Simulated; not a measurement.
**Phonon calculation, with input and output: CsI**

- system: CsI (2 atoms in the cell)
- method: DFT, r2SCAN, PAW with the program's default frozen-core files, scalar-relativistic; harmonic phonons by finite displacements, no spin polarisation

The structure derives from an entry of the Crystallography Open Database. It belongs to a series of runs on one base structure; here: zone-centre phonons by PAW under 4 GPa. Figures and captions count atoms from 1; the log counts them from 0 in places.

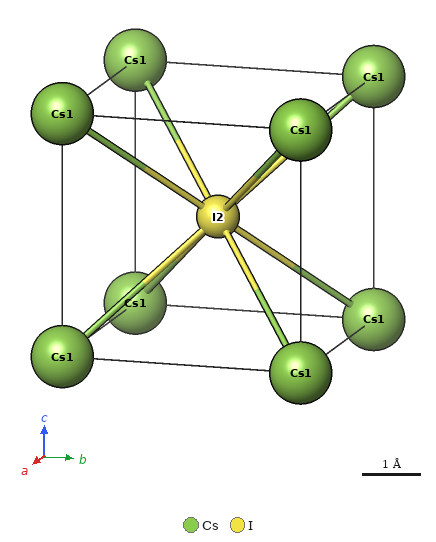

Fig. 1: The structure as given in the input (ball-and-stick view of the cell of the calculation, seen slightly off an axis; atoms are numbered from 1 in the order of the input). Near neighbours in the crystal (not all of them lie inside the picture): Cs has 8 I at 3.74 Å; I has 8 Cs at 3.74 Å.

## Input file
```yaml
crystal:
  lattice:
    - [4.3169307837, 0.0, 0.0]
    - [0.0, 4.3169307837, 0.0]
    - [0.0, 0.0, 4.3169307837]
  atoms:
    - { symbol: Cs, position: [0.0, 0.0, 0.0] }
    - { symbol: I, position: [0.5, 0.5, 0.5] }
kpoints:
  mp_grid: { grid: [6, 6, 6] }
scf:
  occupations: { method: fixed }
hamiltonian:
  xc: r2scan
  pseudopotentials: { kind: paw }
phonons:
  supercell: [1, 1, 1]
```

Run as:
```bash
dft run input.yaml --threads 1 --pin off --max-ram 3072MiB --backend cpu --events-out ev --progress --plain --runs-dir out
```

## Output
```
Engine: dft, x86_64-unknown-linux-gnu
Pseudopotentials: kind: paw
Pseudopotential: Cs, paw, valence charge 9, recommended cutoff 500 eV (meta_gga), Cs.paw
Pseudopotential: I, paw, valence charge 17, recommended cutoff 500 eV (meta_gga), I.paw
Functional definition: r2SCAN
  parameter k0 = 0.174
  parameter k1 = 0.065
  parameter a1 = 4.9479
  exchange = r2scan_x(k0 = k0, k1 = k1, a1 = a1)
  correlation = r2scan_c
Crystal: 2 atoms, lattice volume = 80.450 Å³
Basis set: ecut = 500 eV, 2007 PW (Γ), exchange–correlation on 192×192×192 points (216 copies of the dense FFT grid, shifted against one another)
Bands: 17, of which v1, the nominal top of the filled ones, is band 13 counted from 1 (12 counted from 0)
Symmetry: 48 space group operations
k-points: 20 of 216
Non-local potential: Cs, projectors of the file, l = 0: 3, l = 1: 2, l = 2: 2, l = 3: 2
Non-local potential: I, projectors of the file, l = 0: 2, l = 1: 2, l = 2: 2, l = 3: 2
PAW form: soft (Blöchl's): semilocal exchange-correlation on the pseudo side does not see the compensation charge
PAW frozen core: Cs, regenerated for the run's functional (the file was generated under x = pbe(κ = 0.804, μ = 0.2195149727645171), c = pbe(β = 0.06672455060314922))
PAW frozen core: I, regenerated for the run's functional (the file was generated under x = pbe(κ = 0.804, μ = 0.2195149727645171), c = pbe(β = 0.06672455060314922))
PAW one-centre angular grid: Cs, 302 points (default); XC on 160 Gauss nodes
PAW one-centre angular grid: I, 590 points (default); XC on 160 Gauss nodes
Initial density: superposition of atomic densities (neutral atoms: chi_scale 0, normalization atom), corrected by the library's trained network
Initial wavefunctions: pseudopotential atomic-orbital guess
Functional: x = r2scan, c = r2scan; τ floored in thin density (d = 2e-4 eV/Å³)
SCF iter   1: F=—  HF=-13217.312501 eV  |F-HF|=—  |Δ(HF+E_count)|=         —  Δρ=2.69e-3  dr2=6.82e-3  dr2_τ=9.94e-4  ethr=1.77e-3  ⟨swp⟩=5.3  Hψ=1584  notcnv=0  defer=38
preconditioner: auto → Resta (q_TF=auto, 2.260 Å⁻¹)  ε∞=2.7  [insulator: Δε(μ)=4.361 eV  Ē_g=11.850 eV  n_scr=18 (ndim 8)  ℏωp=15.5 eV  f_vac=0.000  ε∞_Penn≈2.7]
SCF iter   2: F=—  HF=-13217.329473 eV  |F-HF|=—  |Δ(HF+E_count)|=   1.70e-2  Δρ=1.45e-3  dr2=2.08e-3  dr2_τ=6.82e-5  ethr=2.62e-5  ⟨swp⟩=3.0  Hψ=741  notcnv=0  defer=38
SCF iter   3: F=—  HF=-13217.328949 eV  |F-HF|=—  |Δ(HF+E_count)|=   5.25e-4  Δρ=3.82e-4  dr2=1.18e-4  dr2_τ=7.76e-6  ethr=8.00e-6  ⟨swp⟩=3.0  Hψ=686  notcnv=0  defer=37
SCF iter   4: F=—  HF=-13217.328898 eV  |F-HF|=—  |Δ(HF+E_count)|=   5.10e-5  Δρ=1.61e-4  dr2=1.72e-5  dr2_τ=1.43e-6  ethr=4.53e-7  ⟨swp⟩=2.0  Hψ=643  notcnv=0  defer=37
SCF iter   5: F=—  HF=-13217.328913 eV  |F-HF|=—  |Δ(HF+E_count)|=   1.53e-5  Δρ=4.64e-5  dr2=2.14e-6  dr2_τ=8.00e-8  ethr=6.61e-8  ⟨swp⟩=2.0  Hψ=600  notcnv=0  defer=34
SCF iter   6: F=—  HF=-13217.328910 eV  |F-HF|=—  |Δ(HF+E_count)|=   2.89e-6  Δρ=7.97e-6  dr2=7.15e-8  dr2_τ=8.21e-10  ethr=8.22e-9  ⟨swp⟩=2.0  Hψ=600  notcnv=0  defer=29
SCF iter   7: F=—  HF=-13217.328910 eV  |F-HF|=—  |Δ(HF+E_count)|=   3.01e-8  Δρ=9.98e-7  dr2=1.01e-9  dr2_τ=1.35e-11  ethr=2.75e-10  ⟨swp⟩=2.0  Hψ=600  notcnv=0  defer=29
SCF iter   8: F=-13217.328910 eV  HF=-13217.328910 eV  |F-HF|=7.28e-12  |Δ(HF+E_count)|=  3.53e-10  Δρ=1.23e-7  dr2=1.51e-11  dr2_τ=1.72e-13  ethr=1.00e-12  ⟨swp⟩=7.2  Hψ=2253  notcnv=0
SCF 1 converged in 8 iterations: F = -13217.328910 eV  dr2 = 1.51e-11
  greatest PAW one-centre occupation: 0.999 electrons in one spin orbital (limit 2), on the I atom at site 1 (counted from 0), in its partial waves of l = 2
Initial density: handed on by an earlier stage of this run
Initial wavefunctions: those handed on with the density
iter 1 solved again at ethr=1.00e-12 eV; its pass at ethr=3.10e-3 eV (dr2=1.44e-11 eV) is discarded
SCF iter   1: F=—  HF=-13217.328910 eV  |F-HF|=—  |Δ(HF+E_count)|=         —  Δρ=1.23e-7  dr2=1.51e-11  dr2_τ=1.72e-13  ethr=1.00e-12  ⟨swp⟩=1.0  Hψ=1480  notcnv=0
preconditioner: auto → Resta (q_TF=auto, 2.260 Å⁻¹)  ε∞=2.7  [insulator: Δε(μ)=4.313 eV  Ē_g=11.844 eV  n_scr=18 (ndim 8)  ℏωp=15.5 eV  f_vac=0.000  ε∞_Penn≈2.7]
SCF iter   2: F=-13217.328910 eV  HF=-13217.328910 eV  |F-HF|=1.82e-12  |Δ(HF+E_count)|=  1.82e-12  Δρ=6.38e-8  dr2=4.58e-12  dr2_τ=7.54e-14  ethr=1.00e-12  ⟨swp⟩=4.0  Hψ=1093  notcnv=0
SCF 2 converged in 2 iterations: F = -13217.328910 eV  dr2 = 4.58e-12
Symmetry: 6 space group operations
k-points: 32 of 216 (time reversal used)
iter 1 solved again at ethr=1.04e-8 eV; its pass at ethr=3.10e-3 eV (dr2=2.71e-6 eV) is discarded
SCF iter   1: F=—  HF=-13217.328904 eV  |F-HF|=—  |Δ(HF+E_count)|=         —  Δρ=2.20e-5  dr2=8.39e-7  dr2_τ=1.12e-8  ethr=1.04e-8  ⟨swp⟩=3.7  Hψ=2947  notcnv=0  defer=53
SCF iter   2: F=—  HF=-13217.328904 eV  |F-HF|=—  |Δ(HF+E_count)|=   7.91e-8  Δρ=9.82e-6  dr2=1.34e-7  dr2_τ=3.33e-9  ethr=3.23e-9  ⟨swp⟩=3.0  Hψ=948  notcnv=0  defer=53
SCF iter   3: F=—  HF=-13217.328904 eV  |F-HF|=—  |Δ(HF+E_count)|=   4.86e-9  Δρ=2.78e-6  dr2=7.35e-9  dr2_τ=2.14e-10  ethr=5.15e-10  ⟨swp⟩=2.0  Hψ=659  notcnv=0  defer=53
SCF iter   4: F=—  HF=-13217.328904 eV  |F-HF|=—  |Δ(HF+E_count)|=   4.96e-9  Δρ=6.64e-7  dr2=3.20e-10  dr2_τ=5.89e-12  ethr=2.83e-11  ⟨swp⟩=2.0  Hψ=768  notcnv=0  defer=53
SCF iter   5: F=—  HF=-13217.328904 eV  |F-HF|=—  |Δ(HF+E_count)|=  3.38e-10  Δρ=1.27e-7  dr2=7.18e-12  dr2_τ=3.44e-13  ethr=1.23e-12  ⟨swp⟩=2.0  Hψ=800  notcnv=0  defer=53
SCF iter   6: F=-13217.328904 eV  HF=-13217.328904 eV  |F-HF|=1.82e-12  |Δ(HF+E_count)|=  3.64e-12  Δρ=1.43e-8  dr2=1.58e-13  dr2_τ=5.60e-15  ethr=1.00e-12  ⟨swp⟩=5.8  Hψ=2230  notcnv=0
SCF 3 converged in 6 iterations: F = -13217.328904 eV  dr2 = 1.58e-13
iter 1 solved again at ethr=1.84e-8 eV; its pass at ethr=3.10e-3 eV (dr2=4.79e-6 eV) is discarded
SCF iter   1: F=—  HF=-13217.328907 eV  |F-HF|=—  |Δ(HF+E_count)|=         —  Δρ=2.20e-5  dr2=8.29e-7  dr2_τ=1.12e-8  ethr=1.84e-8  ⟨swp⟩=3.1  Hψ=3250  notcnv=0  defer=52
SCF iter   2: F=—  HF=-13217.328904 eV  |F-HF|=—  |Δ(HF+E_count)|=   2.88e-6  Δρ=9.85e-6  dr2=1.37e-7  dr2_τ=3.29e-9  ethr=3.19e-9  ⟨swp⟩=3.0  Hψ=945  notcnv=0  defer=37
SCF iter   3: F=—  HF=-13217.328904 eV  |F-HF|=—  |Δ(HF+E_count)|=   5.53e-9  Δρ=2.74e-6  dr2=6.93e-9  dr2_τ=2.03e-10  ethr=5.25e-10  ⟨swp⟩=2.1  Hψ=679  notcnv=0  defer=35
SCF iter   4: F=—  HF=-13217.328904 eV  |F-HF|=—  |Δ(HF+E_count)|=   4.94e-9  Δρ=6.59e-7  dr2=3.25e-10  dr2_τ=5.45e-12  ethr=2.67e-11  ⟨swp⟩=2.0  Hψ=768  notcnv=0  defer=35
SCF iter   5: F=-13217.328904 eV  HF=-13217.328904 eV  |F-HF|=0.00e0  |Δ(HF+E_count)|=  3.46e-10  Δρ=1.28e-7  dr2=5.76e-12  dr2_τ=2.34e-13  ethr=1.00e-12  ⟨swp⟩=5.3  Hψ=2822  notcnv=0
SCF 4 converged in 5 iterations: F = -13217.328904 eV  dr2 = 5.76e-12
SCF converged after 2 iterations
Free energy (F): -13217.328910 eV
Harris-Foulkes:  -13217.328910 eV  (|F-HF|=1.82e-12)
Internal energy: -13217.328910 eV  (E = F + TS)
E sigma→0 (E₀):  -13217.328910 eV
Fermi energy:    5.385160 eV
--- Per-component energies (eV) ---
  E_band       = -410.790147
  E_kinetic    = 334.230249
  E_local      = -2254.735494  (includes V_loc(G=0)·N_el)
  E_nonlocal   = -60.591185
  E_hartree    = 1142.165224
  E_xc         = -285.553221
  E_vxc        = -279.858366  (∫ρ·V_xc dr)
  E_paw        = -9932.831701  (= ΣΔE_a)
  E_vpaw       = -448.750176  (= ΣTr[D̂ρ^β])
  E_aug_tail   = -0.000031  (compensation charges beyond the density's cutoff)
  E_vtau       = 14.584365  (kinetic-family band-sum trace: ∫τ·v_τ [+ j·A + Jᵃ·Aᵃ] dr)
  E_ewald      = -2160.135683
  E_core_change = 0.122932  (= ΣΔE_core)
  E_smearing   = -0.000000  (= −TS)
  E_closure    = -0.000000  (closes the sum)
  Σ components = -13217.328910   (vs F -13217.328910, Δ=0.00e0)
--- Forces (eV/Å), atoms counted from 1 ---
  atom   1  Cs    -0.00000000     0.00000000     0.00000000
  atom   2  I      0.00000000    -0.00000000     0.00000000
  max |Σ_I F_I| component: 8.20e-29 eV/Å
--- Band table (eV; the first three rows and the last of 20) ---
  k-point 0: bands = ["-38.4669", "-38.4669", "-38.4669", "-38.4640", "-38.4640", "-15.3984", "-5.8675", "-1.7105", "-1.7105", "-1.7105", "5.3570", "5.3570", "5.3570", "9.6984", "9.6984", "10.7669", "14.1544"]
  k-point 1: bands = ["-38.4670", "-38.4670", "-38.4669", "-38.4640", "-38.4639", "-15.3843", "-5.8880", "-1.7499", "-1.6796", "-1.6796", "4.7448", "5.2820", "5.2820", "9.8931", "10.4268", "11.5131", "14.0447"]
  k-point 2: bands = ["-38.4670", "-38.4670", "-38.4669", "-38.4640", "-38.4636", "-15.3558", "-5.9357", "-1.7959", "-1.6159", "-1.6159", "3.8066", "5.1275", "5.1275", "10.4394", "12.0949", "12.9016", "13.4039"]
  k-point 19: bands = ["-38.4671", "-38.4671", "-38.4671", "-38.4632", "-38.4632", "-15.2496", "-5.4202", "-2.0984", "-2.0984", "-2.0984", "3.6003", "3.6003", "3.6003", "13.7962", "13.7962", "13.7962", "14.8185"]
--- Phonons: 2 displaced members + reference (amplitude 0.0025 Å, Σ member SCF iterations 11) ---
  symmetry images taken by strict's conditions (phonons.symmetry_images: auto; settled by no image being taken that strict refuses)
  ASR residual: 1.640e-3 → 0.000e0 eV/Å²; symmetrization residual: 2.182e-4 eV/Å²
  largest component of a force at the reference: 8.4e-29 eV/Å
  ASR residual per site (eV/Å²): 1.64e-3 5.41e-4
  Γ frequencies (cm⁻¹): 0.00 0.00 0.00 91.59 91.59 91.59
  density of states and harmonic sums: on the 14×14×14 q-mesh, interpolated from the force constants of a 1×1×1 supercell (no non-analytic term)
  largest difference from the sums on the solved wave vectors: F 7.26e-1 eV, S 9.84e-4 and C_V 2.58e-4 eV/K
  zero-point energy: 0.023629 eV/cell   skipped modes (ω ≤ 0): 3   left out of the sums: 1.82e-4 of the cell's modes: C_V's classical limit lies that fraction below 3 k_B per atom; for a crystal, a wire or a layer, F and S can be off by more, and a phonons.interpolated_qmesh denser along its periods is the remedy for the sampling
```

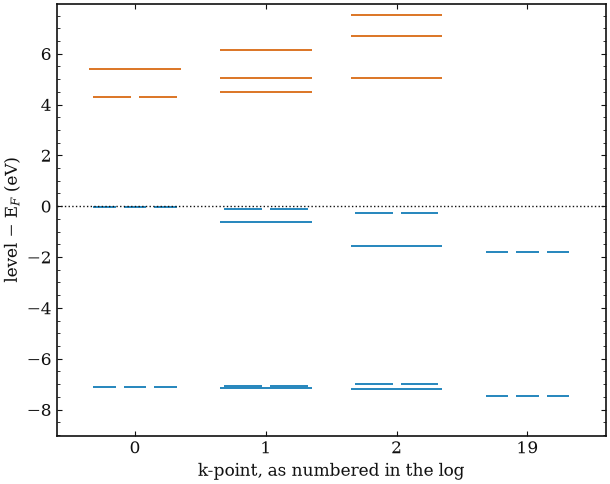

Fig. 2: Kohn–Sham levels near the Fermi level (dotted) at the few k-points that the log prints; levels within 0.02 eV of each other stand side by side. Among these points the highest filled and lowest empty levels are 4.34 eV apart; the gap on the full mesh, 4.31 eV, has an edge at a point that isn't printed.

## Results in brief

| quantity | value |
| --- | --- |
| outcome | converged |
| space group (tolerance 0.01 Å) | Pm-3m (221) |
| electrons treated | 26 |
| free energy | −13217.3289 eV |
| Fermi energy | 5.385 eV |
| gap on the k-point mesh | 4.31 eV |
| largest force (length of the vector) | under 0.001 eV/Å |
| hardware | 1 thread of Intel Xeon (Granite Rapids), 64 GiB of memory available, shared host |
| wall time | 15 s |
| peak memory | 0.82 GiB |
